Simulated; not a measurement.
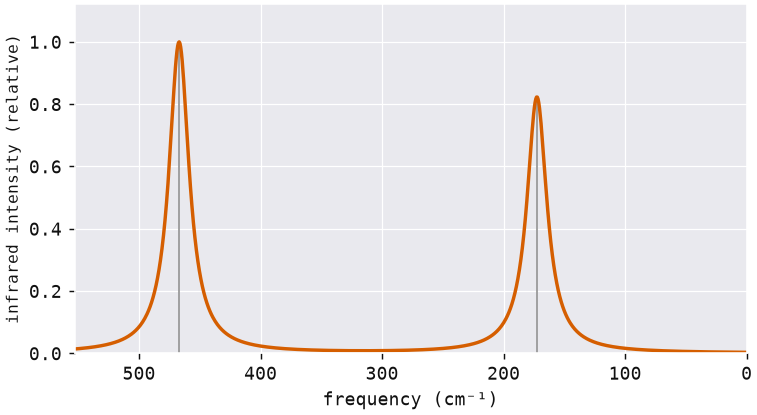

Figure. Infrared spectrum of the zone-centre phonons for BaTiO₃, space group Pm-3m (No. 221). Lines are broadened by Lorentzians of 20 cm⁻¹ full width; the spectrum is scaled to its strongest line. These are zero-field (TO) frequencies; inactive modes don't show. Modes with imaginary frequency are left out of the spectrum.

Three modes are imaginary, the softest at 191.9i cm⁻¹, so the structure is dynamically unstable. The strongest infrared line is at 467.1 cm⁻¹, followed by 172.6 (82 % of it).

Computed with an electronic-structure code: perturbation theory at the zone centre of a relaxed insulator, optical modes (intensities summed over a level), dielectric tensors and Born charges, a negative frequency is imaginary, spin-unpolarised plane waves. Level: PBEsol.

- periodic directions: 3
- potentials: PAW
- wave cutoff: 420 eV
- k mesh: 6×6×6

The given structure:
```yaml
crystal:
  lattice:
    - [3.96990, 0.00000, 0.00000]
    - [0.00000, 3.96990, 0.00000]
    - [0.00000, 0.00000, 3.96990]
  atoms:
    - { symbol: Ba, position: [0.50000, 0.50000, 0.50000] }
    - { symbol: Ti, position: [0.00000, 0.00000, 0.00000] }
    - { symbol: O, position: [0.50000, 0.00000, 0.00000] }
    - { symbol: O, position: [0.00000, 0.50000, 0.00000] }
    - { symbol: O, position: [0.00000, 0.00000, 0.50000] }
```

Run time: the PBEsol phonon run behind this took 36 s of wall time on 4 threads of Arm Neoverse V1, with a peak memory of 0.85 GiB. Launch command: `dft run input.yaml --threads 4 --pin off --max-ram 6451MiB --backend cpu --events-out ev --progress --plain --runs-dir out`. The host was shared with other jobs. The program was a development build.
